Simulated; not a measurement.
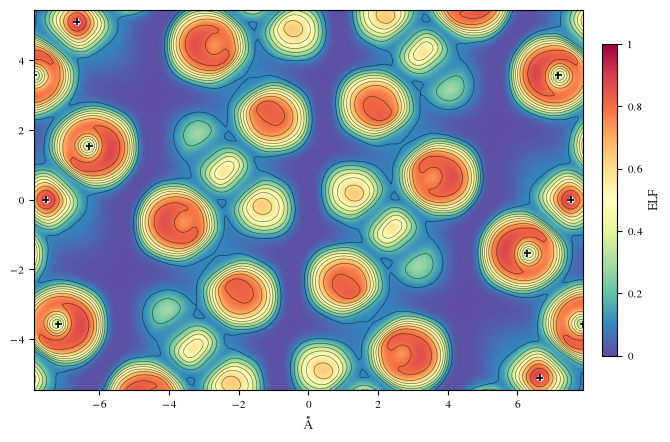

The electron localisation function on a plane through atoms (crosses mark nuclei in the plane).

All numbers below come from DFT PBE, scalar-relativistic, plane waves, PAW.

Candidates:
A. TiO2, a = 5.41 Å, b = 5.41 Å, c = 5.47 Å, α = 90.00°, β = 118.77°, γ = 90.00°. Space group C2/c; a structure from a database of computed crystals, not necessarily the ambient phase; computed without spin polarisation.
B. HfPt, a = 3.33 Å, b = 3.33 Å, c = 3.33 Å, α = 90.00°, β = 90.00°, γ = 90.00°. Space group Pm-3m.
C. FeO2, a = 2.99 Å, b = 2.99 Å, c = 14.76 Å, α = 90.00°, β = 90.00°, γ = 120.00°. Space group R-3m; a structure from a database of computed crystals, not necessarily the ambient phase; not relaxed (largest force 1.3 eV/Å); computed pressure about −19 GPa in this cell; spin-polarised.

Which candidate gave the map?

Candidate C: FeO2 on the (111) plane of the conventional cell, which holds Fe and O. Fe–O (1.98 Å): the ELF peaks at about 0.85 in the valence shell of O, 0.6 Å from its nucleus, and is about 0.25 at the midpoint: no shared electron pair shows on this line.

Wall-clock times: PBE cell relaxation (2 atoms), 5.8 s on 2 threads; PBE single point (2 runs, 3 to 6 atoms), 14 to 83 s each on one thread. They ran on Arm Neoverse V2. Each time covers all that its run computed. The hosts were shared, so the times are rough. The program was a development build.
